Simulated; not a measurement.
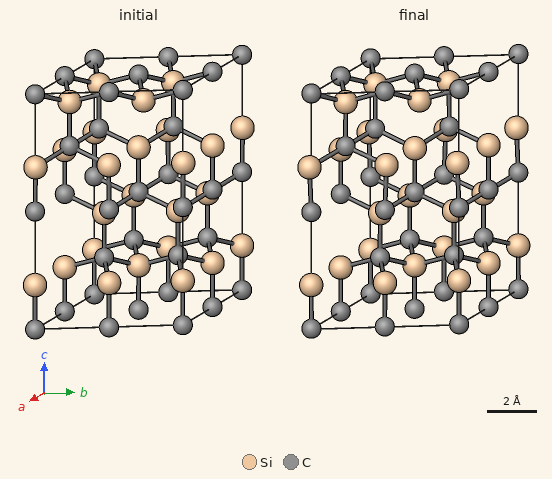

The structure of a defect cell of composition Si16C15 (cell charge −1) before (left) and after (right) a relaxation, at one scale.

Style: ball-and-stick. Shown: the cell of the calculation, reduced to other axes, slightly off an axis. Lengths and directions refer to the drawn axes.

Case: C vacancy (site b), charge -1, atoms relaxed at the host's cell.

Method: DFT PBE, scalar-relativistic, plane waves, PAW. Set-up: plane-wave cutoff 420 eV; k-point mesh 2 × 2 × 2; occupations gaussian; smearing width 0.01 eV; collinear spin; atoms relaxed in a fixed cell; force threshold 0.025 eV/Å; at most 45 steps.

Q: Describe what moved and what it gained.

A: Over 4 accepted moves (5 points after the start) the energy falls by 0.202 eV per cell of the calculation. Largest force component: 0.86 eV/Å at the start, 0.0066 eV/Å at the end. The line search rejected the trial step at point 2 of the run, counted from 0. The largest moves, 0.095 Å, are those of Si atoms. Largest moves by element: Si 0.095 Å, C 0.039 Å. The lattice vectors keep their values. Among the contacts that change: C–Si 1.896 → 1.937 Å, C–Si 1.923 → 1.890 Å, C–Si 1.911 → 1.878 Å, C–Si 1.896 → 1.909 Å. Bond angles that change, for instance: Si–C–Si 107.8° → 112.7°, C–Si–C 111.0° → 106.7°, Si–C–Si 108.6° → 111.5°.

Limits of the set-up: the k-point mesh may be coarse for a cell with partly filled bands; the periodic images lie only 6.2 Å apart, so the values are limited by the cell's size; the cell is charged, on a uniform background, and energies carry no finite-size correction.

The PBE relaxation behind this (31 atoms in its input) needed 29 s of wall time on 4 threads of AMD EPYC 7B13 (Zen 3), with a peak memory of 1.1 GiB. The command was `dft run input.yaml --threads 4 --pin off --max-ram 10240MiB --backend cpu --events-out ev --progress --plain --runs-dir out`. The machine was shared with other jobs. The program was a development build.
